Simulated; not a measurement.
Run report: AlGaN2, band-structure calculation

The run: band-structure calculation of AlGaN2 (P-4m2, 4 atoms in the cell). Method and program: DFT, r2SCAN, plane waves, PAW, no spin polarisation.

The structure derives from a Materials Project entry. The geometry comes from this level: r2SCAN (a point of a series of strains). It belongs to a series of runs on one base structure; here: hydrostatic strain +4.9%. Figures and captions count atoms from 1; the log counts them from 0 in places.

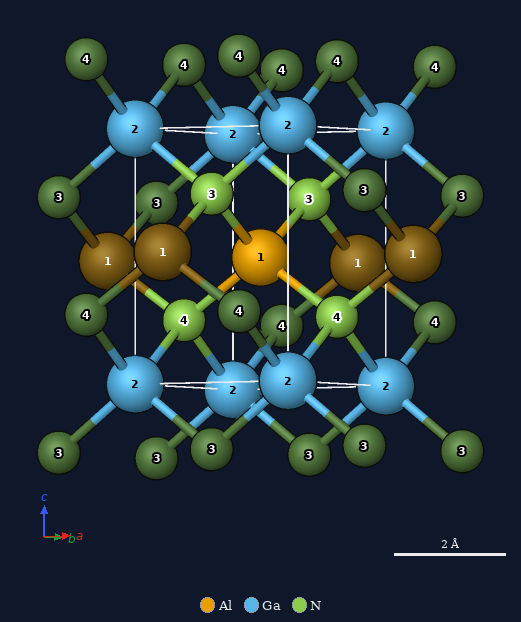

Fig. 1: The input geometry (ball-and-stick view of the cell of the calculation, seen at an oblique angle; neighbours outside the cell are drawn fainter; atoms are numbered from 1 in the order of the input).

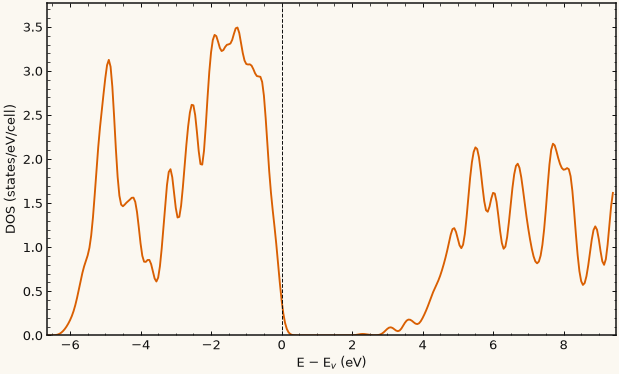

Fig. 2: Density of states (the curve is built from the levels of the k mesh with Gaussians 0.3 eV wide, which also blur the band edges), with energies from the valence-band top. There is a gap of 2.30 eV on the k-point mesh. Small ripples come from the finite k-point mesh.

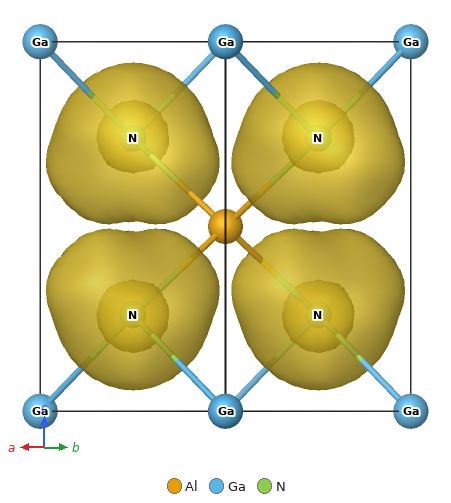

Fig. 3: Isosurface of the electron localisation function at 0.7 (yellow), seen along [110]. Only the valence region is drawn (cores and ρ < 0.01 e/Å³ removed). Sticks mark near contacts. The outline is the cell set on symmetry axes. Along the contacts the grid gives the following. Ga–N (2.04 Å): the ELF is about 0.45 at the midpoint. The fields are those of the smooth PAW valence density.

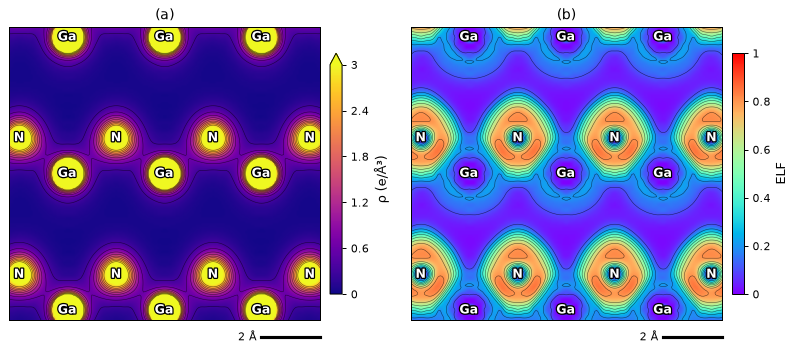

Fig. 4: (a) valence pseudo-density; (b) ELF on the (100) plane of the conventional cell. Ga–N (2.04 Å): the density is about 0.62 e/Å³ at the midpoint; the ELF is about 0.45 at the midpoint. Away from the nuclei the density in this plane falls to 0.02 e/Å³ at its lowest.

The input and output of the run follow.

**Input file**
```yaml
crystal:
  lattice:
    - [3.2909988874, 0.0, 0.0]
    - [0.0, 3.2909988874, 0.0]
    - [0.0, 0.0, 4.637665448]
  atoms:
    - { symbol: Al, position: [0.5, 0.5, 0.5] }
    - { symbol: Ga, position: [0.0, 0.0, 0.0] }
    - { symbol: "N", position: [0.5, 0.0, 0.7389226397] }
    - { symbol: "N", position: [0.0, 0.5, 0.2610773603] }
kpoints:
  mp_grid: { grid: [8, 8, 6] }
  band_path:
    path:
      - [0.0, 0.0, 0.0]
      - [0.0, 0.5, 0.0]
      - [0.5, 0.5, 0.0]
      - [0.0, 0.0, 0.5]
      - [0.0, 0.5, 0.5]
      - [0.5, 0.5, 0.5]
    npoints: 1
hamiltonian:
  xc: r2scan
scf:
  occupations: { method: fixed }
  n_extra_bands: 5
output:
  forces: true
  stress: true
  eigenvalues: true
  write_density: true
  write_potential: true
  elf: true
  volumetric_format: npy
```

Launched with:
```bash
dft run input.yaml --threads 4 --pin off --max-ram 4608MiB --backend cpu --events-out ev --progress --plain --runs-dir out
```

**The program's output**
```
scf.n_extra_bands = 5 over 13 filled bands (N_el = 26.0): the run solves 18 bands
Engine: dft, aarch64-unknown-linux-gnu
Pseudopotentials: kind: paw
Pseudopotential: Al, paw, valence charge 3, recommended cutoff 500 eV (meta_gga), Al.paw
Pseudopotential: Ga, paw, valence charge 13, recommended cutoff 500 eV (meta_gga), Ga.paw
Pseudopotential: N, paw, valence charge 5, recommended cutoff 500 eV (meta_gga), N.paw
Functional definition: r2SCAN
  parameter k0 = 0.174
  parameter k1 = 0.065
  parameter a1 = 4.9479
  exchange = r2scan_x(k0 = k0, k1 = k1, a1 = a1)
  correlation = r2scan_c
Crystal: 4 atoms, lattice volume = 50.229 Å³
Basis set: ecut = 500 eV, 1249 PW (Γ), exchange–correlation on 100×100×144 points (64 copies of the dense FFT grid, shifted against one another)
Bands: 18, of which v1, the nominal top of the filled ones, is band 13 counted from 1 (12 counted from 0)
Symmetry: 8 space group operations
Space group: P-4m2 (ITA 115), of the structure as read, at distance tolerance 3.7e-5 Å
k-points: 60 of 384 (time reversal used)
Non-local potential: Al, projectors of the file, l = 0: 2, l = 1: 2, l = 2: 1
Non-local potential: Ga, projectors of the file, l = 0: 2, l = 1: 2, l = 2: 3, l = 3: 1
Non-local potential: N, projectors of the file, l = 0: 2, l = 1: 2, l = 2: 1
PAW form: soft (Blöchl's): semilocal exchange-correlation on the pseudo side does not see the compensation charge
PAW frozen core: Al, regenerated for the run's functional (the file was generated under x = pbe(κ = 0.804, μ = 0.2195149727645171), c = pbe(β = 0.06672455060314922))
PAW frozen core: Ga, regenerated for the run's functional (the file was generated under x = pbe(κ = 0.804, μ = 0.2195149727645171), c = pbe(β = 0.06672455060314922))
PAW frozen core: N, regenerated for the run's functional (the file was generated under x = pbe(κ = 0.804, μ = 0.2195149727645171), c = pbe(β = 0.06672455060314922))
PAW one-centre angular grid: Al, 302 points (default); XC on 160 Gauss nodes
PAW one-centre angular grid: Ga, 590 points (default); XC on 160 Gauss nodes
PAW one-centre angular grid: N, 302 points (default); XC on 160 Gauss nodes
Initial density: superposition of atomic densities (neutral atoms: chi_scale 0, normalization atom), corrected by the library's trained network
Initial wavefunctions: pseudopotential atomic-orbital guess
Functional: x = r2scan, c = r2scan; τ floored in thin density (d = 2e-4 eV/Å³)
SCF iter   1: F=—  HF=-5104.225691 eV  |F-HF|=—  |Δ(HF+E_count)|=         —  Δρ=9.16e-3  dr2=2.36e-2  dr2_τ=1.62e-1  ethr=1.77e-3  ⟨swp⟩=4.9  Hψ=4595  notcnv=0  defer=142
preconditioner: auto → none  [insulator: Δε(μ)=2.263 eV  Ē_g=16.403 eV  n_scr=14 (ndim 8)  ℏωp=26.7 eV  f_vac=0.000  ε∞_Penn≈3.7]
SCF iter   2: F=—  HF=-5104.299933 eV  |F-HF|=—  |Δ(HF+E_count)|=   7.42e-2  Δρ=4.13e-3  dr2=4.63e-3  dr2_τ=1.77e-4  ethr=9.06e-5  ⟨swp⟩=2.7  Hψ=2518  notcnv=0  defer=180
SCF iter   3: F=—  HF=-5104.299744 eV  |F-HF|=—  |Δ(HF+E_count)|=   1.89e-4  Δρ=2.37e-3  dr2=1.07e-3  dr2_τ=5.06e-5  ethr=1.78e-5  ⟨swp⟩=2.0  Hψ=1801  notcnv=0  defer=180
SCF iter   4: F=—  HF=-5104.299760 eV  |F-HF|=—  |Δ(HF+E_count)|=   1.59e-5  Δρ=7.23e-4  dr2=2.91e-4  dr2_τ=5.90e-5  ethr=4.13e-6  ⟨swp⟩=2.0  Hψ=1805  notcnv=0  defer=180
SCF iter   5: F=—  HF=-5104.299684 eV  |F-HF|=—  |Δ(HF+E_count)|=   7.63e-5  Δρ=1.38e-4  dr2=9.86e-6  dr2_τ=5.07e-7  ethr=1.12e-6  ⟨swp⟩=2.1  Hψ=1546  notcnv=0  defer=166
SCF iter   6: F=—  HF=-5104.299684 eV  |F-HF|=—  |Δ(HF+E_count)|=   4.93e-7  Δρ=8.80e-5  dr2=4.43e-6  dr2_τ=2.45e-7  ethr=3.79e-8  ⟨swp⟩=2.0  Hψ=1565  notcnv=0  defer=60
SCF iter   7: F=—  HF=-5104.299684 eV  |F-HF|=—  |Δ(HF+E_count)|=   5.04e-7  Δρ=4.64e-5  dr2=1.19e-6  dr2_τ=1.63e-8  ethr=1.71e-8  ⟨swp⟩=1.9  Hψ=1355  notcnv=0  defer=60
SCF iter   8: F=—  HF=-5104.299683 eV  |F-HF|=—  |Δ(HF+E_count)|=   1.82e-7  Δρ=1.43e-5  dr2=1.15e-7  dr2_τ=2.04e-9  ethr=4.57e-9  ⟨swp⟩=2.3  Hψ=1339  notcnv=0  defer=60
SCF iter   9: F=-5104.299683 eV  HF=-5104.299683 eV  |F-HF|=1.10e-9  |Δ(HF+E_count)|=   1.51e-8  Δρ=1.93e-6  dr2=2.11e-9  dr2_τ=3.13e-11  ethr=3.85e-10  ⟨swp⟩=12.1  Hψ=7901  notcnv=0
SCF 1 converged in 9 iterations: F = -5104.299683 eV  dr2 = 2.11e-9
  greatest PAW one-centre occupation: 0.995 electrons in one spin orbital (limit 2), on the Ga atom at site 1 (counted from 0), in its partial waves of l = 2
NSCF: frozen V_eff on 6 k-points
SCF converged after 9 iterations
Free energy (F): -5104.299683 eV
Harris-Foulkes:  -5104.299683 eV  (|F-HF|=1.10e-9)
Internal energy: -5104.299683 eV  (E = F + TS)
E sigma→0 (E₀):  -5104.299683 eV
Fermi energy:    6.455108 eV
--- Per-component energies (eV) ---
  E_band       = -52.232297
  E_kinetic    = 395.814455
  E_local      = -2580.790339  (includes V_loc(G=0)·N_el)
  E_nonlocal   = 529.109406
  E_hartree    = 1161.178500
  E_xc         = -216.522835
  E_vxc        = -257.294344  (∫ρ·V_xc dr)
  E_paw        = -2739.008979  (= ΣΔE_a)
  E_vpaw       = -475.566730  (= ΣTr[D̂ρ^β])
  E_aug_tail   = -0.000011  (compensation charges beyond the density's cutoff)
  E_vtau       = 14.139085  (kinetic-family band-sum trace: ∫τ·v_τ [+ j·A + Jᵃ·Aᵃ] dr)
  E_ewald      = -1653.307574
  E_core_change = -0.772307  (= ΣΔE_core)
  E_smearing   = -0.000000  (= −TS)
  E_closure    = 0.000000  (closes the sum)
  Σ components = -5104.299683   (vs F -5104.299683, Δ=0.00e0)
--- Forces (eV/Å), atoms counted from 1 ---
  atom   1  Al    -0.00000000     0.00000000     0.00000000
  atom   2  Ga    -0.00000000     0.00000000     0.00000000
  atom   3  N      0.00000000    -0.00000000    -0.00012808
  atom   4  N      0.00000000    -0.00000000     0.00012808
  max |Σ_I F_I| component: 5.20e-17 eV/Å
--- Stress (GPa, compression-positive) ---
      -21.691674       0.000000      -0.000000
        0.000000     -21.691674       0.000000
       -0.000000       0.000000     -21.484694
  P = ⅓ Tr σ = -21.6227 GPa (-216.227 kbar)
--- Band table (eV; the first three rows and the last of 60) ---
  k-point 0: bands = ["-8.8842", "-7.9086", "-7.0341", "-7.0341", "-6.9821", "-6.8972", "-5.8597", "1.3186", "4.3850", "4.3850", "6.3044", "6.4551", "6.4551", "8.7579", "10.3827", "13.9411", "17.4151", "17.4151"]
  k-point 1: bands = ["-8.7962", "-7.9147", "-7.0351", "-7.0351", "-6.9805", "-6.8972", "-6.0371", "1.5687", "4.4940", "4.4940", "5.6588", "6.2958", "6.2958", "9.4750", "10.6845", "14.0463", "16.9553", "17.5933"]
  k-point 2: bands = ["-8.5801", "-7.9397", "-7.0371", "-7.0371", "-6.9741", "-6.8972", "-6.4103", "2.1897", "4.5969", "4.7931", "4.7931", "5.8991", "5.8991", "10.7330", "11.3637", "14.1944", "15.9088", "17.9786"]
  k-point 59: bands = ["-7.9173", "-7.9173", "-7.0164", "-6.9294", "-6.9003", "-5.6826", "-5.6826", "1.6067", "2.3471", "3.0629", "3.5350", "3.6950", "3.6950", "12.8816", "12.8816", "14.5266", "17.0780", "17.0780"]
```

**File rho_z.tsv**
```
# z_ang	rho[e/angstrom^3]
# format = dft-planar-average/11
# lattice	3.290998887	0.000000000	0.000000000
# lattice	0.000000000	3.290998887	0.000000000
# lattice	0.000000000	0.000000000	4.637665448
# sites	4
# site	13	1.645499444	1.645499444	2.318832724
# site	31	0.000000000	0.000000000	0.000000000
# site	7	1.645499444	0.000000000	3.426875995
# site	7	0.000000000	1.645499444	1.210789453
0.000000	1.655678e0
0.128824	1.428807e0
0.257648	9.601773e-1
0.386472	5.868526e-1
0.515296	4.159336e-1
0.644120	3.832668e-1
0.772944	4.163995e-1
0.901768	4.713730e-1
1.030592	5.182867e-1
1.159416	5.423208e-1
1.288240	5.397108e-1
1.417064	5.066449e-1
1.545888	4.425131e-1
1.674713	3.608631e-1
1.803537	2.831832e-1
1.932361	2.222614e-1
2.061185	1.803639e-1
2.190009	1.562695e-1
2.318833	1.485043e-1
2.447657	1.562695e-1
2.576481	1.803639e-1
2.705305	2.222614e-1
2.834129	2.831832e-1
2.962953	3.608631e-1
3.091777	4.425131e-1
3.220601	5.066449e-1
3.349425	5.397108e-1
3.478249	5.423208e-1
3.607073	5.182867e-1
3.735897	4.713730e-1
3.864721	4.163995e-1
3.993545	3.832668e-1
4.122369	4.159336e-1
4.251193	5.868526e-1
4.380017	9.601773e-1
4.508841	1.428807e0
```

**Results in brief**

```tsv
quantity	value
outcome	converged
space group (tolerance 0.01 Å)	P-4m2 (115)
electrons treated	26
free energy	−5104.2997 eV
Fermi energy	6.455 eV
gap on the k-point mesh	2.30 eV
pressure	−21.62 GPa
largest force (length of the vector)	under 0.001 eV/Å
hardware	4 threads of Arm Neoverse V1, 24 GiB of memory available, shared host
wall time	5.5 s (CPU time 21 s)
peak memory	0.48 GiB
```

**Remarks**

The cell is under a tension of 22 GPa at this level, so it is not at its equilibrium volume.
